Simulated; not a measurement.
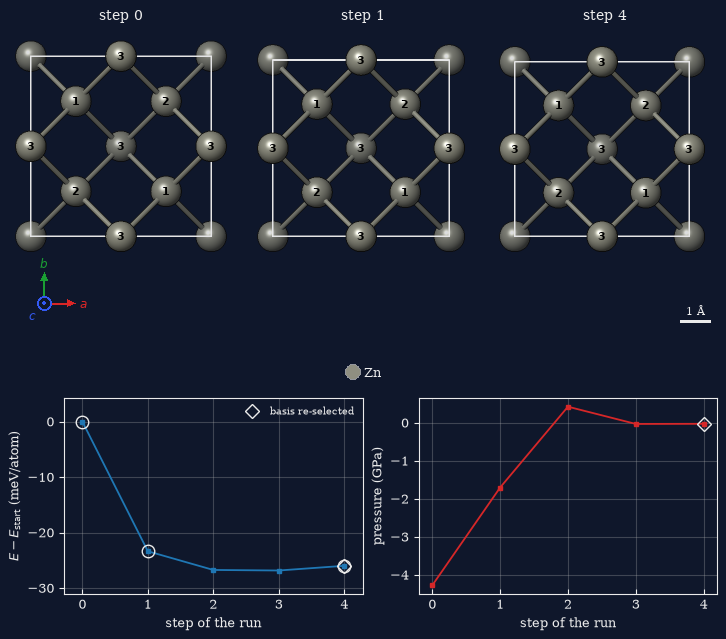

Frames of a relaxation of a crystal of Zn (set up in Fm-3m) (coarse preliminary run), marked on the history of the run. Style: ball-and-stick. Shown: the conventional cell (4 times the calculation's cell), along the c axis. Lengths and directions refer to the drawn axes.

Case: 2 of 2 Li taken out, relaxed.

Level of theory: DFT PBE, scalar-relativistic, plane waves, PAW. Settings: plane-wave cutoff 420 eV; k-point mesh 6 × 6 × 6; occupations gaussian; smearing width 0.1 eV; no spin polarisation; cell and atoms relaxed; force threshold 0.0325 eV/Å; at most 70 steps.

### Describe the path.

The atoms keep their places relative to the cell (all moves are under 0.005 Å). The drawn cell changes as follows: a = b = c 6.123 → 5.929 Å (−3.2 %); the volume changes by −9.2 %. Some distances before and after: Zn1–Zn3 2.651 → 2.568 Å. The space group stays Fm-3m (No. 225). The energy falls by 26.0 meV per atom in 3 accepted moves (4 points after the start). All forces vanish by symmetry, so only the cell relaxes. The pressure goes from −4.28 to −0.03 GPa. The SCF was repeated once at an unchanged geometry on a basis and grid sized afresh for the cell, which shifted the energy by 0.8 meV per atom at most. The run took 2.9 s on 2 threads of AMD EPYC 7B13 (Zen 3) (shared host), peak memory 0.36 GiB. Energy changes below include the shifts from bases selected anew. From step 0 to 1: volume −6.2 %, energy −23.4 meV per atom. From step 1 to 4: volume −3.2 %, energy −2.6 meV per atom.
